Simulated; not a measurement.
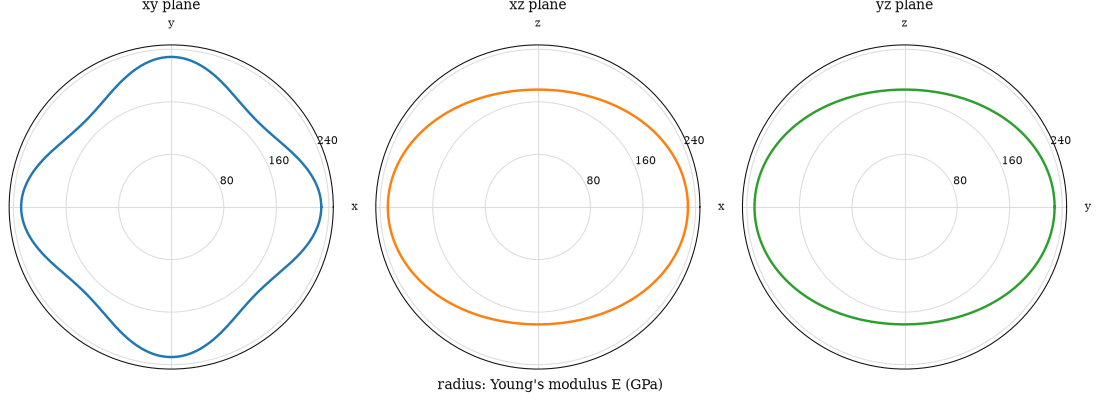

The picture above shows the Young's modulus as a function of direction in the xy, xz and yz planes.

Method: elastic stress-strain coefficients at zero temperature from small strains of the given cell, Voigt order xx yy zz yz xz xy, Cartesian axes of the cell vectors; plane waves with PAW datasets, Γ-centred k mesh. Level: PBE, no spin polarisation.

Q: For which of these solids was it computed?
A. TaRu, P4/mmm (No. 123), 16.0 Å³/atom, ions relaxed
B. AlNi, Pm-3m (No. 221), 12.1 Å³/atom, ions relaxed
C. GeBr₂, P4/mmm (No. 123), 30.3 Å³/atom, ions relaxed

A: A, TaRu: E along x, y, z: 228, 228, 179 GPa. The others give: AlNi, E along x, y, z: 93.2, 93.2, 93.2 GPa; GeBr₂, E along x, y, z: 35.9, 35.9, 126 GPa.

For AlNi, limits of the calculation: metal sensitive to the k mesh; no spin polarisation, a magnetic state may lie lower.

For GeBr₂, limits of the calculation: a crossing between the sampled k points may be missed; cell is a saddle point at the zone centre.

For TaRu, limits of the calculation: metal sensitive to the k mesh.

Cost: 3 timed runs behind this (PBE elastic-constant; inputs of 2 to 3 atoms) took 2.3 to 6.9 min of wall time each, on one thread of Intel Xeon at 2.7 GHz. The hosts were shared, so the times are rough. The program was a development build.
